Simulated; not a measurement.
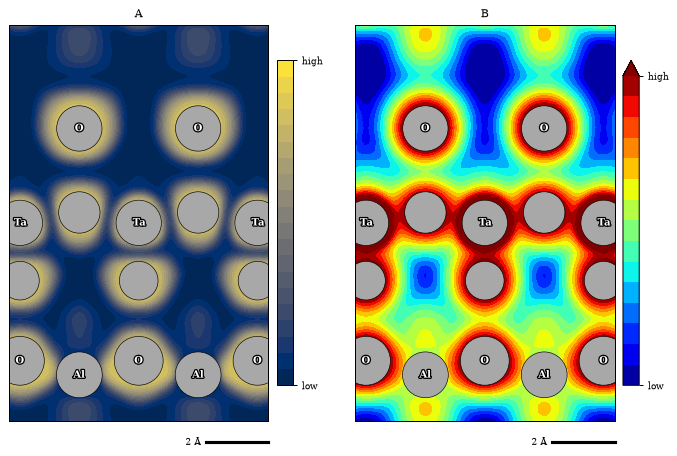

TaAlO$_{4}$: 2 fields on the (101̄) plane of the conventional cell, with unlabelled colour scales. Grey discs cover the atomic cores.

Space group C2/m; a structure taken from a database or generated by program, which may or may not match a known phase.

These are results of an electronic-structure code, DFT PBE, scalar-relativistic, plane waves, PAW, not measurements.

Which field does each panel show? The fields are: electron localisation function and valence pseudo-density.

Panel A: electron localisation function. Panel B: valence pseudo-density. From the grid: Al–O (1.96 Å): ρ at the midpoint is about 0.52 e/Å³; the ELF peaks at about 0.85 in the valence shell of O, 0.7 Å from its nucleus, and is about 0.80 at the midpoint.

The PBE cell relaxation behind this (12 atoms in its input) took 53 s of wall time on one thread of Intel Xeon 6975P-C (Granite Rapids), with a peak memory of 0.61 GiB. The host was shared, and the program was a development build.
